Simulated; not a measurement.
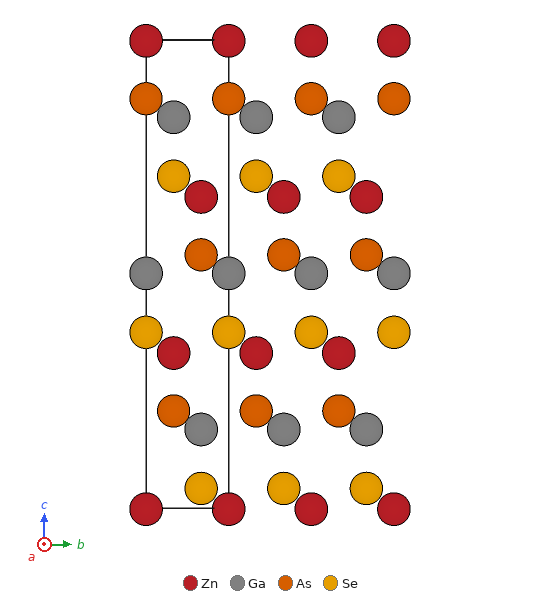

The picture looks along a close-packed row of the hexagonal mesh; c points upwards. Every atom sits on one of the three columns of the mesh; call them A, B, C in the order in which they first turn up. The sequence starts with the first layer at or above the cell's origin.

ZnGaAsSe (space group R3m, No. 160): the input geometry of an electronic-structure calculation (not necessarily at equilibrium).

### Give the sequence of layers in one repeat, with element and column.

Se(A) – Ga(A) – As(B) – Zn(B) – Se(C) – Ga(C) – As(A) – Zn(A) – Se(B) – Ga(B) – As(C) – Zn(C) (twelve layers in 19.92 Å).

Heights of the layers:

```json
{"layer": "1", "atoms (column)": "Se(A)", "height (Å)": "0.84", "to next (Å)": "2.51"}
{"layer": "2", "atoms (column)": "Ga(A)", "height (Å)": "3.35", "to next (Å)": "0.79"}
{"layer": "3", "atoms (column)": "As(B)", "height (Å)": "4.14", "to next (Å)": "2.46"}
{"layer": "4", "atoms (column)": "Zn(B)", "height (Å)": "6.60", "to next (Å)": "0.88"}
{"layer": "5", "atoms (column)": "Se(C)", "height (Å)": "7.49", "to next (Å)": "2.51"}
{"layer": "6", "atoms (column)": "Ga(C)", "height (Å)": "9.99", "to next (Å)": "0.79"}
{"layer": "7", "atoms (column)": "As(A)", "height (Å)": "10.78", "to next (Å)": "2.46"}
{"layer": "8", "atoms (column)": "Zn(A)", "height (Å)": "13.24", "to next (Å)": "0.88"}
{"layer": "9", "atoms (column)": "Se(B)", "height (Å)": "14.13", "to next (Å)": "2.51"}
{"layer": "10", "atoms (column)": "Ga(B)", "height (Å)": "16.63", "to next (Å)": "0.79"}
{"layer": "11", "atoms (column)": "As(C)", "height (Å)": "17.42", "to next (Å)": "2.46"}
{"layer": "12", "atoms (column)": "Zn(C)", "height (Å)": "19.88", "to next (Å)": "0.88"}
```

Run time: the PBEsol single point behind this (4 atoms in its input) was stopped at its time limit after 32 s of wall time on one thread (processor not recorded). The program was a development build.
